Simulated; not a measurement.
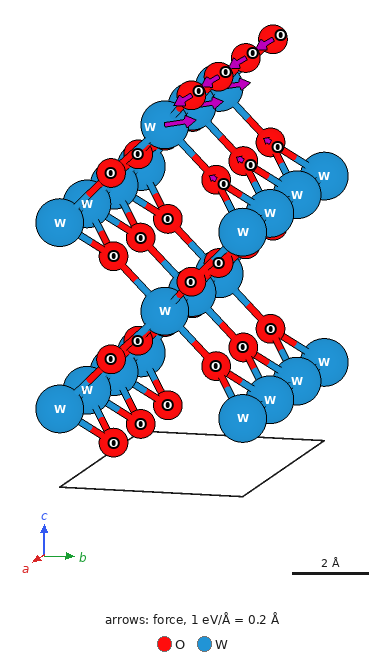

Starting geometry of a slab of composition WO2 (cut from the P4_2/mnm phase) with the computed forces as purple arrows. A ball-and-stick model of the 3 × 1 repeat of the cell, outlined in the plane, without the vacuum, seen slightly off an axis.

Case: clean slab, lower half held. The slab is the (1 0 0) face of WO2. 6 atoms are held fixed.

The calculation used DFT PBE, scalar-relativistic, plane waves, PAW. (plane-wave cutoff 420 eV; k-point mesh 11 × 6 × 1; occupations gaussian; smearing width 0.1 eV; no spin polarisation; dipole correction; atoms relaxed in a fixed cell; force threshold 0.03 eV/Å; at most 70 steps)

What follows when this structure is relaxed?

It isn't relaxed: the largest force vector, on a W atom, is 4.48 eV/Å. The final displacements follow the starting forces only in part (cosine between the two patterns 0.36). The largest move is that of an O atom, 0.89 Å at 77° to the normal (+c side). By element the largest moves are O 0.89 Å, W 0.08 Å. The cell stays as it was. Among the contacts that change: O–W 2.057 → 1.947 Å, O–W 1.982 → 1.875 Å, O–W 1.982 → 2.050 Å, O–W 2.057 → 2.009 Å. Among the angles between lasting bonds that change: W–O–W 82.1° → 87.8°, W–O–W 139.0° → 134.6°, W–O–W 82.1° → 84.4°. After 6 accepted moves (7 points after the start) the energy has fallen by 0.959 eV per cell of the calculation. The largest force component goes from 4.4 to 0.017 eV/Å. The line search rejected the trial step at point 6 of the run, counted from 0.

Cost: a run of the PBE relaxation behind this (12 atoms in its input) took 2.5 min of wall time on 2 threads of Intel Xeon Platinum 8488C (Sapphire Rapids), with a peak memory of 0.87 GiB. Launch command: `dft run input.yaml --threads 2 --pin off --max-ram 5120MiB --backend cpu --events-out ev --progress --plain --runs-dir out`. The host was shared with other jobs. The program was a development build.
